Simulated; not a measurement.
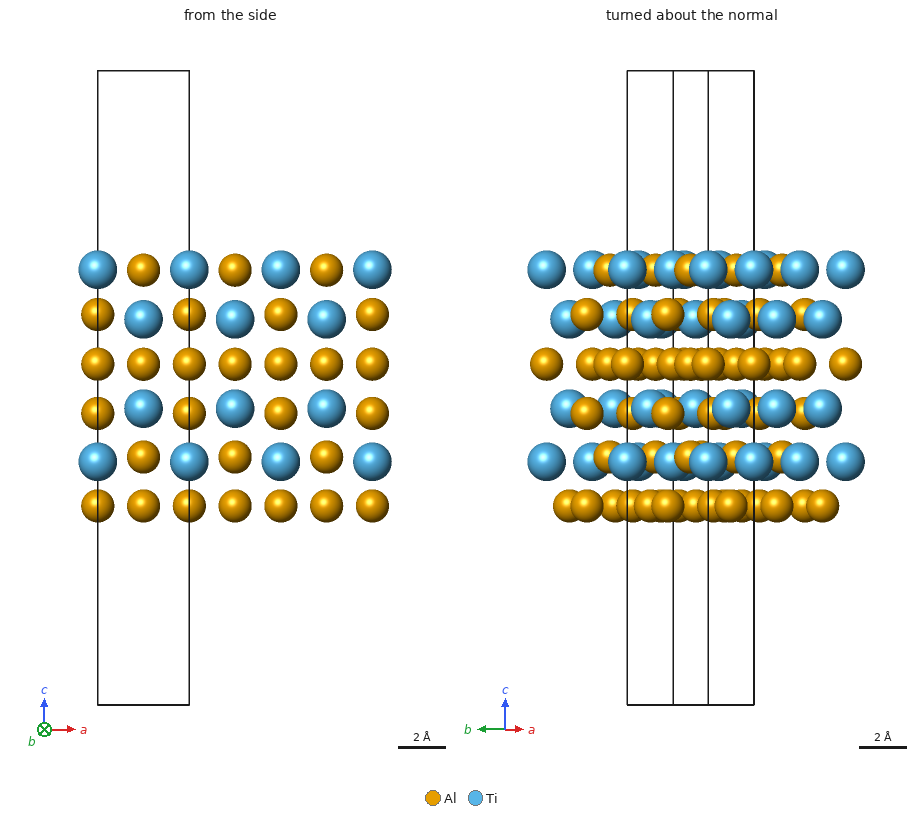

A spheres-only picture of a periodic slab, seen from the side and turned about the normal. The surface normal points up in side views; the box is the simulation cell. 3×2 cells are drawn in the plane, with atoms at the edges repeated.

The cell holds 4 Ti, 8 Al. The slab was cut from bulk TiAl2 (Cmmm).

Q: What is exposed at the top and at the bottom?

A: The top face ends in Al and Ti, the bottom face in Al. The faces differ, so the slab can carry a dipole.

Q: Give the thickness from the bottom atom to the top atom.

A: About 10 Å from the lowest to the highest atom, with about 17 Å of vacuum to the next image.

Q: State the number of planes and their content from above.

A: Six planes: TiAl / TiAl / Al / TiAl / TiAl / Al.

Q: Give the Miller indices of the face.

A: (0 1 0).

Theory: DFT PBE, scalar-relativistic, plane waves, PAW. Numerical settings: wavefunction cutoff 420 eV, 7×7×1 k-mesh, Gaussian smearing of 0.1 eV, no spin polarisation.

Q: How much energy takes an electron from the Fermi level to the vacuum on each side?

A: 4.08 eV at the top and 4.35 eV at the bottom.

The initial geometry was a structure based on an entry of the Crystallography Open Database, from which, or from its relaxed cell, a slab was cut. The atoms were relaxed in a fixed cell with DFT PBE, scalar-relativistic, plane waves, PAW, but for six held in place.

A run of the PBE relaxation behind this (12 atoms in its input) took 33 s (wall time) on 4 threads of Intel Xeon Platinum 8375C (Ice Lake), with a peak memory of 0.96 GiB. The command was `dft run input.yaml --threads 4 --pin off --max-ram 10240MiB --backend cpu --events-out ev --progress --plain --runs-dir out`. The host was shared, so the time is rough. The program was a development build.
